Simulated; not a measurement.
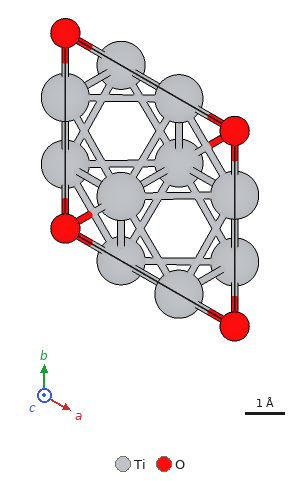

Solid Ti$_{3}$O (P6_3/mcm): the cell is strained equally along x and y, with the atoms kept at their fractional coordinates. x, y and z are the Cartesian axes of the input. The picture shows the reference cell. A ball-and-stick model of the cell of the calculation, seen along the c axis.

Computed with DFT PBEsol, scalar-relativistic, plane waves, PAW. (plane-wave cutoff 420 eV; k-point mesh 12 × 12 × 8; occupations gaussian; smearing width 0.15 eV; no spin polarisation). Energies (free energies at the smearing named) are counted from the relaxed crystal.

```
Ti O
1.0
     5.06549    0.00000    0.00000
    -2.53275    4.38685    0.00000
     0.00000    0.00000    4.84582
Ti O
6 2
Direct
  0.00000 0.67081 0.75000
  0.00000 0.32919 0.25000
  0.67081 0.00000 0.75000
  0.67081 0.67081 0.25000
  0.32919 0.32919 0.75000
  0.32919 0.00000 0.25000
  0.00000 0.00000 0.50000
  0.00000 0.00000 0.00000
```

**Predict the energy profile (the strain: −0.1500, −0.1125, −0.0750, −0.0375, 0.0000, 0.0375, 0.0750, 0.1125, 0.1500).**

| strain | E − E(ref) (meV/atom) |
| --- | --- |
| −0.1500 | 1021 |
| −0.1125 | 522 |
| −0.0750 | 211 |
| −0.0375 | 48 |
| 0.0000 | 0 |
| 0.0375 | 42 |
| 0.0750 | 156 |
| 0.1125 | 324 |
| 0.1500 | 533 |

The lowest computed point lies at the strain 0.00 (0 meV/atom). The end points stand at 1021 meV/atom (−0.15) and 533 meV/atom (0.15). The distortion keeps the space group P6_3/mcm. At the strain −0.15 the cell of the drawing goes a 5.065 → 4.306 Å, b 5.065 → 4.306 Å.

Time and hardware: 9 of the runs behind this (PBEsol single point; inputs of 8 atoms) took 7.9 to 15 s of wall time each (median 12 s), on 2 threads of AMD EPYC 7R43 (Zen 3). Launch command: `dft run input.yaml --threads 2 --pin off --max-ram 5120MiB --backend cpu --events-out ev --progress --plain --runs-dir out`. The hosts were shared, and the program was a development build.
